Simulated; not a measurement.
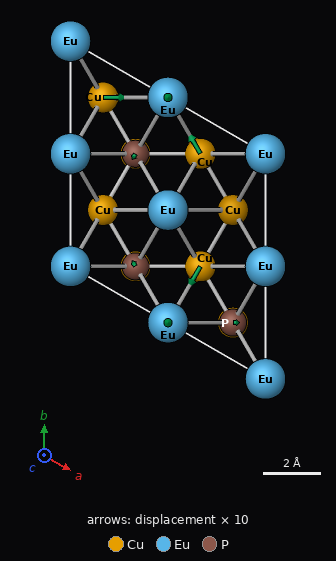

This is a relaxation of a defect cell of composition Eu8Cu8P7. The starting structure is drawn; green arrows show the displacements, magnified 10 times.

The picture is a ball-and-stick view of the cell of the calculation, reduced to other axes, seen along the c axis. Lengths and directions refer to the drawn axes.

These are results of an electronic-structure code, DFT PBEsol, scalar-relativistic, plane waves, PAW, not measurements. Set-up: plane-wave cutoff 420 eV; k-point mesh 3 × 3 × 3; occupations gaussian; smearing width 0.05 eV; collinear spin; atoms relaxed in a fixed cell; force threshold 0.03 eV/Å; at most 40 steps.

Q: Which element moves most?

A: Copper: up to 0.091 Å, against 0.037 Å for europium.

Q: What did the optimiser do to the structure, and how much energy did it gain?

A: Over 3 geometry steps the energy falls by 40.6 meV per cell of the calculation. The largest force component goes from 0.22 to 0.014 eV/Å. The largest moves, 0.091 Å, are those of Cu atoms. By element the largest moves are Cu 0.091 Å, Eu 0.037 Å, P 0.026 Å. The lattice vectors keep their values. Among the contacts that change: Eu–P 3.057 → 3.101 Å, Cu–Eu 3.057 → 3.014 Å, Cu–P 2.302 → 2.271 Å, Cu–Eu 3.057 → 3.087 Å.

Limits of the set-up: the periodic images lie only 8.0 Å apart, so the values are limited by the cell's size; 4f states are treated without a Hubbard U.

Timing: the PBEsol relaxation behind this (23 atoms in its input) took 4.9 min of wall time on 8 threads of Arm Neoverse N1, with a peak memory of 4.2 GiB. Launch command: `dft run input.yaml --threads 8 --pin off --max-ram 14336MiB --backend cpu --events-out ev --progress --plain --runs-dir out`. The host was shared with other jobs. The program was a development build.
